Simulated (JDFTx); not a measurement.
## Run report: HfS2, screening calculation

- system: HfS2 (3 atoms in the cell)
- method: Kohn-Sham DFT of a periodic cell, PBE, PseudoDojo-SR-PBE-0.5-standard, no spin polarisation (JDFTx 1.7.0 (patched build))

The structure derives from a Materials Project entry.

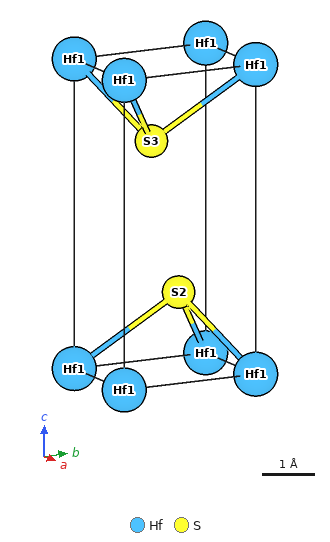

*The input geometry (ball-and-stick view of the cell of the calculation, seen slightly off an axis; atoms are numbered from 1 in the order of the input).*

Near neighbours in the crystal (not all of them lie inside the picture): Hf has 6 S at 2.54 Å; S has 3 Hf at 2.54 Å.

Key numbers

```csv
quantity,value
outcome,converged
space group (tolerance 0.01 Å),P-3m1 (164)
electrons treated,24
free energy,−1925.8336 eV
gap on the k-point mesh,1.21 eV
pressure,2.11 GPa
largest force (length of the vector),0.169 eV/Å
hardware,"1 thread of Arm Neoverse V1, 24 GiB of memory available, shared host"
wall time,3.1 min
peak memory,0.22 GiB
```

Notes on the run: WARNING: the last solve of the electrons (or of bands or displaced states from it) ended unconverged. Points of doubt noted for this run: coarse mesh. Spin–orbit coupling is left out, which matters for Hf.

The input
```
lattice Hexagonal 6.8779684858 11.4433545989
coords-type Lattice
ion Hf     0.0000000000     0.0000000000     0.0000000000 1
ion S      0.3333333333     0.6666666667     0.2360479500 1
ion S      0.6666666667     0.3333333333     0.7639520500 1

ion-species pseudo/Hf.upf
ion-species pseudo/S.upf
elec-cutoff 29 232
elec-ex-corr gga-PBE
exchange-regularization None
kpoint-folding 4 4 2
elec-smearing Fermi 0.0018374661
elec-n-bands 28
symmetries none
electronic-SCF nIterations 100 energyDiffThreshold 1e-09
electronic-minimize nIterations 30 energyDiffThreshold 1e-7
converge-empty-states yes
forces-output-coords Cartesian
polarizability Total 3 8
polarizability-kdiff 0.2500000000 0.0000000000 0.0000000000

dump-name run.$VAR
dump End Ecomponents EigStats BandEigs Kpoints Forces Stress ElecDensity Dtot KEdensity
```

Run as:
```bash
jdftx -c 1 -i HfS2.in -o HfS2.out
```

Log
```
*************** JDFTx 1.7.0 (patched build) ***************

Input parsed successfully to the following command list (including defaults):
[... the input with its defaults ...]

---------- Initializing the Grid ----------
R =
[      6.87797     -3.43898            0  ]
[            0       5.9565            0  ]
[            0            0      11.4434  ]
unit cell volume = 468.818
G =
[   0.913523   0.527423         -0  ]
[          0    1.05485          0  ]
[          0         -0   0.549068  ]
Minimum fftbox size, Smin = [  48  48  80  ]
Chosen fftbox size, S = [  48  48  80  ]

---------- Initializing tighter grid for wavefunction operations ----------
R =
[      6.87797     -3.43898            0  ]
[            0       5.9565            0  ]
[            0            0      11.4434  ]
unit cell volume = 468.818
G =
[   0.913523   0.527423         -0  ]
[          0    1.05485          0  ]
[          0         -0   0.549068  ]
Minimum fftbox size, Smin = [  36  36  56  ]
Chosen fftbox size, S = [  36  36  56  ]

---------- Exchange Correlation functional ----------
Initalized PBE GGA exchange.
Initalized PBE GGA correlation.

---------- Setting up pseudopotentials ----------
Width of ionic core gaussian charges (only for fluid interactions / plotting) set to 0

Reading pseudopotential file 'pseudo/Hf.upf':
  'Hf' pseudopotential, 'PBE' functional
  Generated using ONCVPSP code by D. R. Hamann
  12 valence electrons, 4 orbitals, 8 projectors, 1001 radial grid points, with lMax = 3
    5S    l: 0   occupation:  2.0   eigenvalue: -2.462799
    5P    l: 1   occupation:  6.0   eigenvalue: -1.307320
    5D    l: 2   occupation:  2.0   eigenvalue: -0.098817
    6S    l: 0   occupation:  2.0   eigenvalue: -0.187732
  Core radius for overlap checks: 2.38 bohrs.

Reading pseudopotential file 'pseudo/S.upf':
  'S' pseudopotential, 'PBE' functional
  Generated using ONCVPSP code by D. R. Hamann
  6 valence electrons, 2 orbitals, 6 projectors, 1001 radial grid points, with lMax = 2
    3S    l: 0   occupation:  2.0   eigenvalue: -0.634163
    3P    l: 1   occupation:  4.0   eigenvalue: -0.257567
  Core radius for overlap checks: 1.43 bohrs.

Initialized 2 species with 3 total atoms.

Folded 1 k-points by 4x4x2 to 32 k-points.

---------- Setting up k-points, bands, fillings ----------
No reducable k-points.
Computing the number of bands and number of electrons
Calculating initial fillings.
nElectrons:  24.000000   nBands: 28   nStates: 32

----- Setting up reduced wavefunction bases (one per k-point) -----
average nbasis = 3500.094 , ideal nbasis = 3496.998

----- Initializing Supercell corresponding to k-point mesh -----
Lattice vector linear combinations in supercell:
[   4   0   0  ]
[   0   4   0  ]
[   0   0   2  ]
Supercell lattice vectors:
[  27.5119  -13.7559  0  ]
[  0  23.826  0  ]
[  0  0  22.8867  ]

-------- Setting up exchange kernel --------
3D periodic kernel with unmodified G=0.

---------- Setting up ewald sum ----------
Optimum gaussian width for ewald sums = 2.580623 bohr.
Real space sum over 1521 unit cells with max indices [  6  6  4  ]
Reciprocal space sum over 2873 terms with max indices [  6  6  8  ]

---------- Allocating electronic variables ----------
Initializing wave functions:  linear combination of atomic orbitals
Note: number of bands (28) exceeds available atomic orbitals (18)
Hf pseudo-atom occupations:   s ( 2 2 )  p ( 6 )  d ( 2 )
S pseudo-atom occupations:   s ( 2 )  p ( 4 )
	FillingsUpdate:  mu: +0.247949348  nElectrons: 24.000000
LCAOMinimize: Iter:   0  F: -70.6027974442648656  |grad|_K:  4.617e-03  alpha:  1.000e+00
	FillingsUpdate:  mu: +0.266886897  nElectrons: 24.000000
LCAOMinimize: Iter:   1  F: -70.6472669670230715  |grad|_K:  3.477e-03  alpha:  9.214e-02  linmin: -4.106e-01  cgtest:  9.492e-01
LCAOMinimize: Encountered beta<0, resetting CG.
[... 13 lines of inner loops ...]
LCAOMinimize: Iter:   6  F: -70.6963275575833876  |grad|_K:  5.684e-06  alpha:  4.424e-01  linmin: -3.772e-05  cgtest:  4.772e-02
	FillingsUpdate:  mu: +0.275304007  nElectrons: 24.000000
LCAOMinimize: Iter:   7  F: -70.6963277797736964  |grad|_K:  8.826e-07  alpha:  5.482e-01  linmin:  2.181e-05  cgtest: -6.502e-02
LCAOMinimize: Converged (|Delta F|<1.000000e-06 for 2 iters).

-------- Electronic minimization -----------
Will mix electronic density at each iteration.
	FillingsUpdate:  mu: +0.275304007  nElectrons: 24.000000
	FillingsUpdate:  mu: +0.263204403  nElectrons: 24.000000
SCF: Cycle:  0   F: -70.729891250275188   dF: -3.356e-02   |Residual|: 9.746e-02   |deigs|: 1.790e-01
	FillingsUpdate:  mu: +0.264157034  nElectrons: 24.000000
SCF: Cycle:  1   F: -70.769713031833007   dF: -3.982e-02   |Residual|: 3.640e-02   |deigs|: 1.336e-02
	FillingsUpdate:  mu: +0.266294587  nElectrons: 24.000000
SCF: Cycle:  2   F: -70.772878442301206   dF: -3.165e-03   |Residual|: 1.183e-02   |deigs|: 2.903e-03
	FillingsUpdate:  mu: +0.267362950  nElectrons: 24.000000
SCF: Cycle:  3   F: -70.773055579235034   dF: -1.771e-04   |Residual|: 5.502e-03   |deigs|: 1.469e-03
	FillingsUpdate:  mu: +0.268180138  nElectrons: 24.000000
SCF: Cycle:  4   F: -70.773074993152065   dF: -1.941e-05   |Residual|: 1.062e-03   |deigs|: 8.842e-04
	FillingsUpdate:  mu: +0.268406571  nElectrons: 24.000000
SCF: Cycle:  5   F: -70.773077478858767   dF: -2.486e-06   |Residual|: 2.263e-04   |deigs|: 3.595e-04
	FillingsUpdate:  mu: +0.268425022  nElectrons: 24.000000
SCF: Cycle:  6   F: -70.773077649790920   dF: -1.709e-07   |Residual|: 8.515e-05   |deigs|: 2.330e-04
	FillingsUpdate:  mu: +0.268428352  nElectrons: 24.000000
SCF: Cycle:  7   F: -70.773077686450861   dF: -3.666e-08   |Residual|: 2.480e-05   |deigs|: 4.019e-04
	FillingsUpdate:  mu: +0.268428264  nElectrons: 24.000000
SCF: Cycle:  8   F: -70.773077696498419   dF: -1.005e-08   |Residual|: 1.269e-05   |deigs|: 3.014e-04
	FillingsUpdate:  mu: +0.268428457  nElectrons: 24.000000
SCF: Cycle:  9   F: -70.773077699960552   dF: -3.462e-09   |Residual|: 5.059e-06   |deigs|: 2.442e-04
	FillingsUpdate:  mu: +0.268428492  nElectrons: 24.000000
SCF: Cycle: 10   F: -70.773077701130674   dF: -1.170e-09   |Residual|: 2.518e-06   |deigs|: 1.885e-04
	FillingsUpdate:  mu: +0.268428579  nElectrons: 24.000000
SCF: Cycle: 11   F: -70.773077701559856   dF: -4.292e-10   |Residual|: 1.106e-06   |deigs|: 2.067e-04
	FillingsUpdate:  mu: +0.268428628  nElectrons: 24.000000
SCF: Cycle: 12   F: -70.773077701736312   dF: -1.765e-10   |Residual|: 3.997e-07   |deigs|: 4.322e-04
SCF: Converged (|Delta E|<1.000000e-09 for 2 iters).

Setting wave functions to eigenvectors of Hamiltonian
Converging empty states (this may take a while):
EmptyStates: None of the convergence criteria satisfied.
|deigs|: 7.681e-04

# Stress tensor in Cartesian coordinates [Eh/a0^3]:
[ -7.08527e-05  1.08373e-10  2.96236e-11  ]
[  1.08373e-10 -7.08529e-05  1.39773e-10  ]
[  2.96236e-11  1.39773e-10 -7.31065e-05  ]

# Ionic positions in lattice coordinates:
ion Hf   0.000000000000000   0.000000000000000   0.000000000000000 1
ion S   0.333333333300000   0.666666666700000   0.236047950000000 1
ion S   0.666666666700000   0.333333333300000   0.763952050000000 1

# Forces in Cartesian coordinates:
force Hf   0.000000104440547   0.000000044606682   0.000000176769981 1
force S   0.000000020304758   0.000000069482523   0.003285918085238 1
force S  -0.000000223520881  -0.000000012436324  -0.003286067664992 1

# Energy components:
   Eewald =      -46.5583702364577903
       EH =       18.5221759409810964
     Eloc =      -57.8893765287172215
      Enl =        5.7703316422271431
      Exc =      -20.5627075995245789
 Exc_core =        7.8182707333026427
       KE =       22.1265983969842104
-------------------------------------
     Etot =      -70.7730776512045026
       TS =        0.0000000505318044
-------------------------------------
        F =      -70.7730777017363124

IonicMinimize: Iter:   0  F: -70.773077701736312  |grad|_K:  1.549e-03
IonicMinimize: None of the convergence criteria satisfied after 0 iterations.

#--- Lowdin population analysis ---
# oxidation-state Hf +0.782
# oxidation-state S -0.321 -0.321

Dumping 'run.eigStats' ...
	eMin: -2.032914 at state 1 ( [ +0.000000 +0.000000 +0.500000 ] spin 0 )
	HOMO: +0.246205 at state 0 ( [ +0.000000 +0.000000 +0.000000 ] spin 0 )
	mu  : +0.268429
	LUMO: +0.290789 at state 21 ( [ +0.500000 +0.500000 +0.500000 ] spin 0 )
	eMax: +0.844647 at state 23 ( [ +0.500000 -0.250000 +0.500000 ] spin 0 )
	HOMO-LUMO gap: +0.044584
	Optical gap  : +0.075294 at state 0 ( [ +0.000000 +0.000000 +0.000000 ] spin 0 )
Dumping polarizability matrix:
	Setting up reduced basis at Ecut=3: nbasis = 115 for k = [   0.250   0.000   0.000  ]
	Computing NonInteracting polarizability in plane-wave basis
	Clearing orthogonal wavefunctions (C) to free memory.
	Applying Coulomb kernel
	Forming Coulomb matrix
	Applying Exchange-Correlation kernel
	Forming Exchange-Correlation matrix
	Computing External and Total polarizability matrices in PW basis
	Dumping 'run.epsInvEigs' ... Done.
	head(epsInv): 0.176541   1/head(epsInv): 5.66442
	Computing transformation matrix from PW to Total polarizability eigen-basis
	Transforming output quantities to Total polarizability eigen-basis
	Dumping 'run.pol_*' ... Done.
WARNING: the last solve of the electrons (or of bands or displaced states from it) ended unconverged.
Done!
```

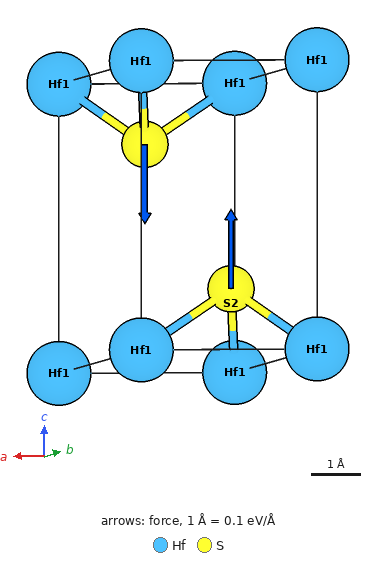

*Forces on the atoms as blue arrows (ball-and-stick view of the cell of the calculation, seen at an oblique angle; atoms are numbered from 1 in the order of the input).*

The largest act on S2, S3 (0.17 eV/Å). The geometry is not a stationary point of this energy.
